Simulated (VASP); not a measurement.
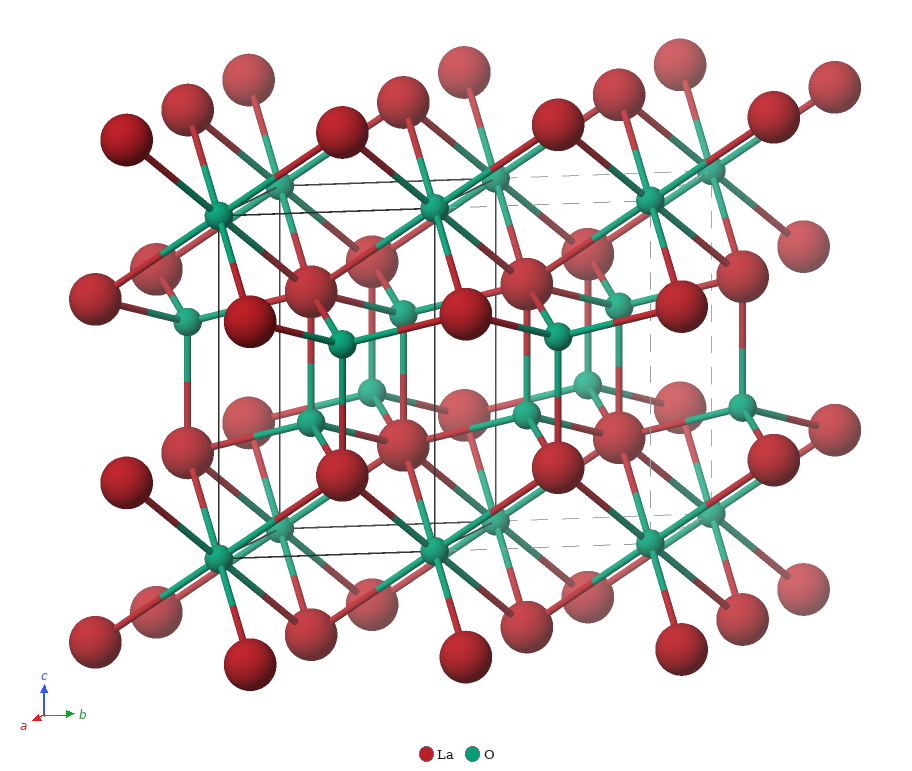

This ball-and-stick model is shown slightly off an axis. Solid lines give the conventional unit cell, repeated here 1×2×1 times. Every bond is drawn to its end, so some atoms lie outside the box. Cell: a = 4.149 Å, b = 4.149 Å, c = 6.459 Å, α = 90.00°, β = 90.00°, γ = 120.00°.

The solid is La$_{2}$O$_{3}$. Space group P-3m1 (No. 164), lattice primitive hexagonal. With Z = 1, the cell contains 2 La, 3 O. La is surrounded by seven O at about 2.5 to 2.9 Å. O takes two kinds of site: 2d with four La in a tetrahedral arrangement at about 2.5 Å; 1a with six La in an octahedral arrangement at about 2.9 Å. The bonds build a three-dimensional framework.

The structure was taken from a structure listed in the Materials Project. The cell was then strained or its atoms displaced on purpose. A calculation with VASP used it as input.

At this level of theory the cell isn't at rest (stretched, at -13 GPa), so its distances can differ from those at equilibrium, the more so the softer the solid.

Run time: the PBE single point behind this (5 atoms in its input) took 6 min on one MPI rank of Intel Xeon Platinum 8488C. Command: `mpirun -np 1 vasp_std`. The host was shared with other jobs, which can slow a run.
